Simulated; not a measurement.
A periodic structure is given below.

```yaml
crystal:
  lattice:
    - [3.24182, 0.00000, 0.00000]
    - [-1.62091, 2.80750, 0.00000]
    - [0.00000, 0.00000, 17.30014]
  atoms:
    - { symbol: Al, position: [0.00000, 0.00000, 0.19294] }
    - { symbol: Al, position: [0.66667, 0.33333, 0.02659] }
    - { symbol: O, position: [0.00000, 0.00000, 0.02817] }
    - { symbol: O, position: [0.33333, 0.66667, 0.24879] }
    - { symbol: O, position: [0.66667, 0.33333, 0.13984] }
    - { symbol: Al, position: [0.66667, 0.33333, 0.52627] }
    - { symbol: Al, position: [0.33333, 0.66667, 0.35993] }
    - { symbol: O, position: [0.66667, 0.33333, 0.36151] }
    - { symbol: O, position: [0.00000, 0.00000, 0.58212] }
    - { symbol: O, position: [0.33333, 0.66667, 0.47317] }
    - { symbol: Al, position: [0.33333, 0.66667, 0.85961] }
    - { symbol: Al, position: [0.00000, 0.00000, 0.69326] }
    - { symbol: O, position: [0.33333, 0.66667, 0.69484] }
    - { symbol: O, position: [0.66667, 0.33333, 0.91546] }
    - { symbol: O, position: [0.00000, 0.00000, 0.80651] }
```

> Describe what this structure looks like.

Chemical formula Al2O3. Its lattice is rhombohedral (trigonal R), its space group R3m (No. 160). The cell holds 15 atoms (6 Al, 9 O), Z = 3. Al takes two kinds of site: 3a with six O in a distorted octahedral arrangement at 2.08 to 2.11 Å; 3a with five O in a trigonal bipyramidal arrangement at 1.87 to 1.96 Å. O takes three kinds of site: 3a with three Al in a trigonal planar arrangement at 1.87 Å; 3a with four Al in a distorted tetrahedral arrangement at 1.92 to 2.11 Å; 3a with four Al in a distorted tetrahedral arrangement at 1.96 to 2.08 Å. The bonds build a three-dimensional framework.

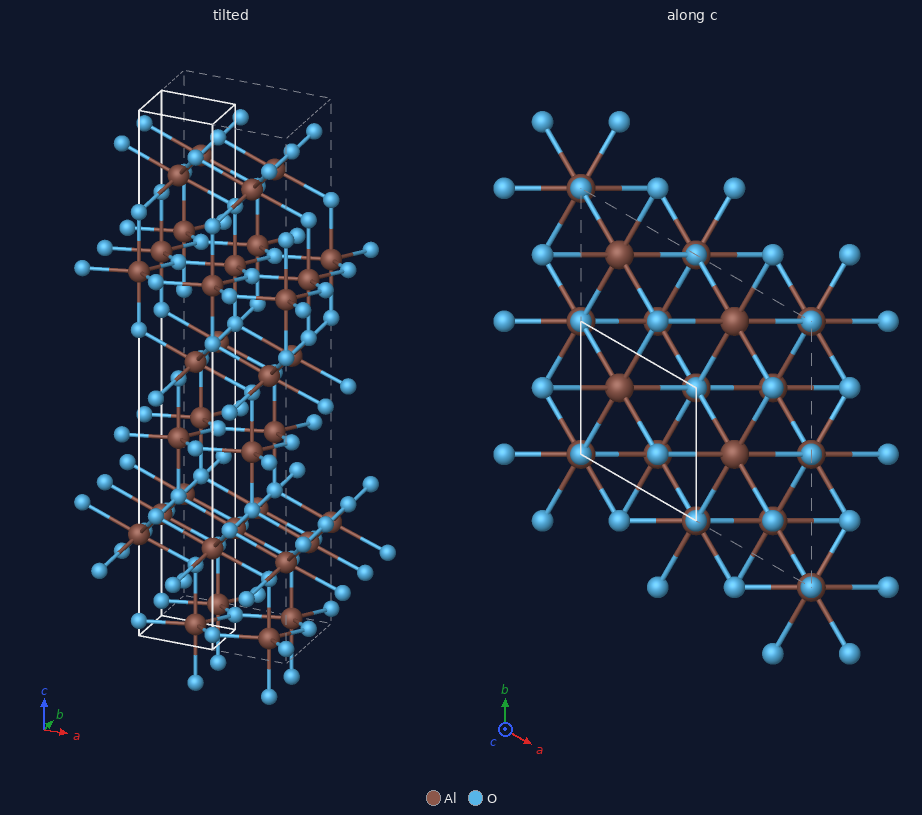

The image is a ball-and-stick drawing of a crystal, viewed slightly off an axis and along the c axis. Solid lines give the conventional unit cell, repeated here 2×2×1 times. Some atoms of the next cells are drawn as well. Colours: aluminium brown, oxygen blue.

The structure comes from a structure listed in the Materials Project. The cell was then strained or its atoms displaced on purpose. The program was used for an electronic-structure calculation on it.

At this level of theory the run's own cell isn't at rest (stretched, at -27 GPa), so its distances can differ from those at equilibrium, the more so the softer the solid.

Run time: the r2SCAN single point behind this (5 atoms in its input) took 17 s of wall time on one thread of Intel Xeon 6975P-C (Granite Rapids), with a peak memory of 0.6 GiB. Command: `dft run input.yaml --threads 1 --pin off --max-ram 2560MiB --backend cpu --events-out ev --progress --plain --runs-dir out`. The host was shared, so the time is rough. The program was a development build.
